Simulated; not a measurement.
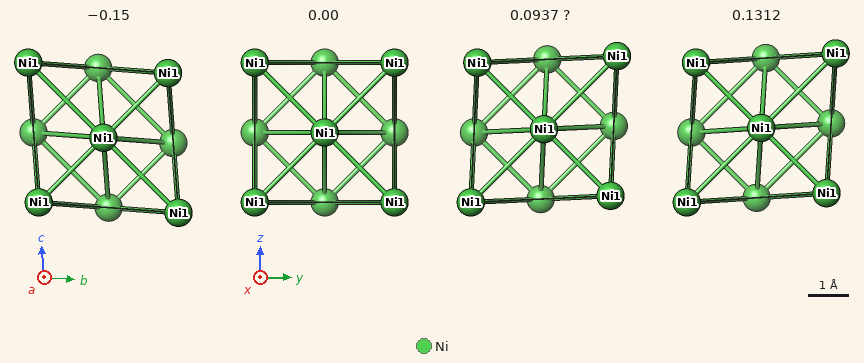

A scan of solid Ni (Fm-3m): the cell is strained in shear in the yz plane, with the atoms kept at their fractional coordinates. x, y and z are the Cartesian axes of the input. A ball-and-stick model of the conventional cell (4 times the calculation's cell), seen along the a axis. Lengths and directions refer to the drawn axes.

All numbers below come from DFT PBE, scalar-relativistic, plane waves, PAW. Set-up: plane-wave cutoff 420 eV; k-point mesh 22 × 22 × 22; occupations gaussian; smearing width 0.15 eV; collinear spin. Energies (free energies at the smearing named) are counted from the cell as listed in its source, which wasn't relaxed.

| engineering shear strain | ΔE (meV/atom) |
| --- | --- |
| −0.1500 | 99.2 |
| −0.0750 | 24.3 |
| 0.0000 | 0.0 |
| 0.0187 | 1.5 |
| 0.0375 | 6.0 |
| 0.0562 | 13.6 |
| 0.0937 | ? |
| 0.1125 | 55.0 |
| 0.1312 | 75.3 |

> One row is withheld. What is its energy?

A straight line between the two neighbours gives 41.2 meV/atom. A cubic through the four nearest rows (0.0375, 0.0562, 0.1125, 0.1312) gives, with Lagrange weights, (−0.2012)(6.0) + (0.5018)(13.6) + (1.0009)(55.0) + (−0.3015)(75.3) = 38.0 meV/atom. The calculation gives 38.0 meV/atom, so the cubic is right to the digits shown and the straight line 3.2 meV/atom too high, as the curve bends upwards here.

The whole profile:

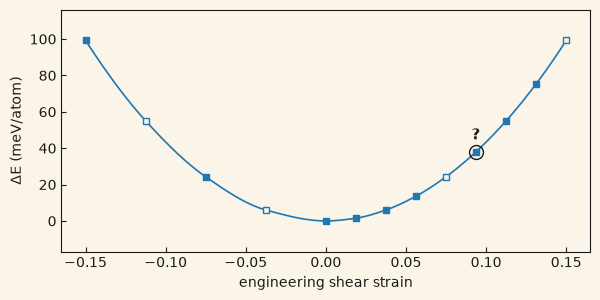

Run times: 9 of the runs behind this (PBE single point) took 11 to 57 s of wall time each (median 52 s), on one thread of Arm Neoverse V2. Launch command: `dft run input.yaml --threads 1 --pin off --max-ram 2560MiB --backend cpu --events-out ev --progress --plain --runs-dir out`. The hosts were shared with other jobs. The program was a development build.
